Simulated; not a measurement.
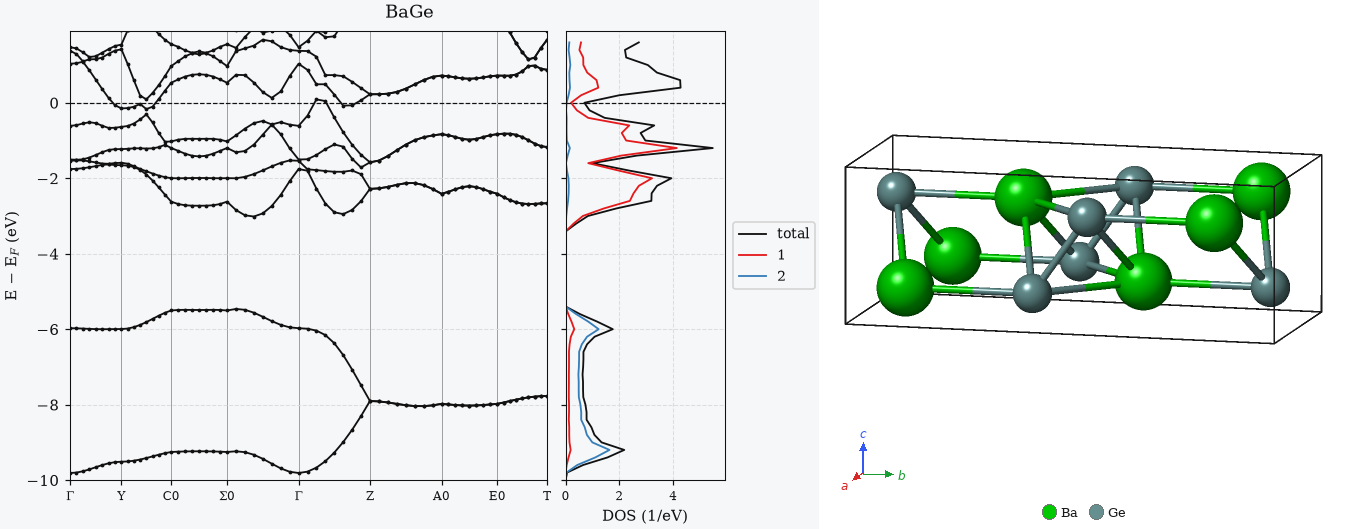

Band structure and density of states, beside the structure. Energies are counted from the Fermi level. The path runs straight from each named point to the next. The partial curves are projected on Löwdin-orthogonalised atomic shells; they sum to less than the total at higher energies, where shells without a projector contribute.

The material is BaGe, space group Cmcm, 4 atoms in the cell.

Method: DFT, PBE, PAW with the program's default frozen-core files, scalar-relativistic, no spin polarisation, 7×7×8 k mesh, 420 eV cutoff, Fermi-Dirac smearing of 0.03 eV.

> Assign each number in the legend. The candidates: Ge 4p, Ge 4s.

1 is Ge 4p; 2 is Ge 4s.

> Does this material conduct, going by its bands?

A metal: bands cross the Fermi level along this path.

Cost: the run behind this (4 atoms in its input) took 54 s of wall time on one thread (processor not recorded). The program was a development build.
